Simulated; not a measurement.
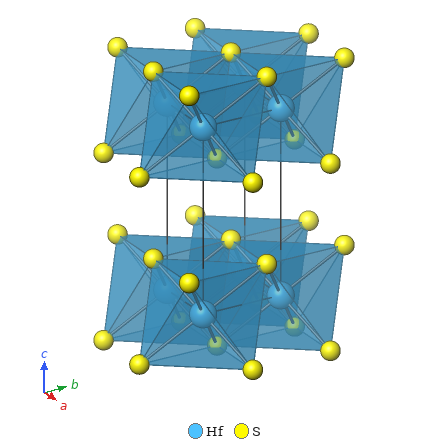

System: HfS₂, space group P-3m1 (No. 164). The picture shows the conventional cell.

Starting cell:
```
CELL_PARAMETERS angstrom
3.59230 0.00000 0.00000
-1.79610 3.11100 0.00000
0.00000 0.00000 5.94630
ATOMIC_POSITIONS crystal
Hf 0.00000 0.00000 0.00000
S 0.66667 0.33333 0.75620
S 0.33333 0.66667 0.24380
```

One of the inputs:
```
crystal:
  lattice:
    - [3.4246672445, 0.0, 0.0]
    - [-1.7123336222, 2.9658488333, 0.0]
    - [0.0, 0.0, 5.3126371566]
  atoms:
    - { symbol: Hf, position: [0.0, 0.0, 0.0] }
    - { symbol: S, position: [0.6666666667, 0.3333333333, 0.7312733486] }
    - { symbol: S, position: [0.3333333333, 0.6666666667, 0.2687266514] }
basis:
  ecutwfc: 420
kpoints:
  mp_grid: { grid: [12, 12, 8] }
hamiltonian:
  xc: pbesol
scf:
  occupations: { method: gaussian, width: 0.01 }
output:
  forces: true
  stress: true
  eigenvalues: true
relax:
  adjacent_minimum: "off"
  f_tol: 0.008
  max_steps: 50
  cell: { stress_tol: 0.08, p_target: 10.0 }
```

Command:
```bash
dft run input.yaml --threads 1 --pin off --max-ram 2560MiB --backend cpu --events-out ev --progress --plain --runs-dir out
```

Computed with an electronic-structure code: volume, enthalpy and cell of a crystal along a series of hydrostatic pressures at zero temperature, keeping its symmetry; changes are against the given cell; the k mesh follows the cell and the gap; plane waves with PAW datasets, Γ-centred k mesh; energies extrapolated to zero smearing. Level: PBEsol, no spin polarisation.

- wave cutoff: 420 eV
- occupations: Gaussian
- k mesh at zero pressure: 12×12×6
- smearing width at zero pressure: 0.02 eV

The change of b equals the change of a.

What does the calculation give for the volume change, change of a, change of c and enthalpy change against applied pressure? The applied pressure takes the values 0, 2, 5, 10, 20, 40 GPa.

The volume change falls from 0.00 % at applied pressure 0 GPa to −34.19 % at 40 GPa. The change of a falls from 0.00 % at applied pressure 0 GPa to −11.77 % at 40 GPa. The change of c falls from 0.00 % at applied pressure 0 GPa to −15.47 % at 40 GPa. The enthalpy change rises from 0.00 eV/atom at applied pressure 0 GPa to 4.25 eV/atom at 40 GPa.

| applied pressure (GPa) | volume change (%) | change of a (%) | change of c (%) | enthalpy change (eV/atom) |
| --- | --- | --- | --- | --- |
| 0 | 0.00 | 0.00 | 0.00 | 0.00 |
| 2 | −6.95 | −0.94 | −5.18 | 0.27 |
| 5 | −12.05 | −2.10 | −8.25 | 0.64 |
| 10 | −17.56 | −3.87 | −10.80 | 1.23 |
| 20 | −24.80 | −6.83 | −13.36 | 2.31 |
| 40 | −34.19 | −11.77 | −15.47 | 4.25 |

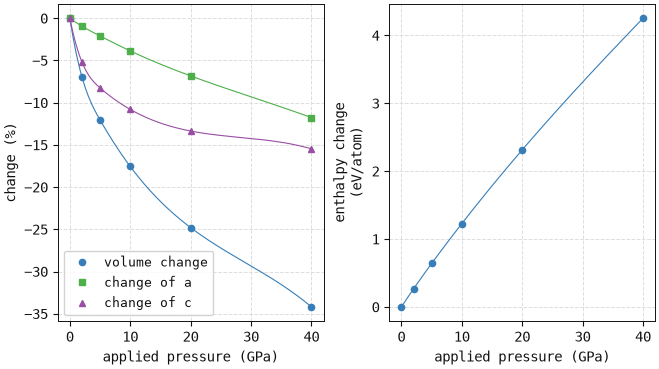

Limits of the calculation: a crossing between the sampled k points may be missed; narrow smearing for a metal.

Run times: 6 timed runs behind this (inputs of 3 atoms) took 41 to 65 s of wall time each (median 57 s), on one thread of Arm Neoverse V1 or Arm Neoverse V2. For example: PBEsol cell relaxation, 65 s. The hosts were shared, so the times are rough. The program was a development build.
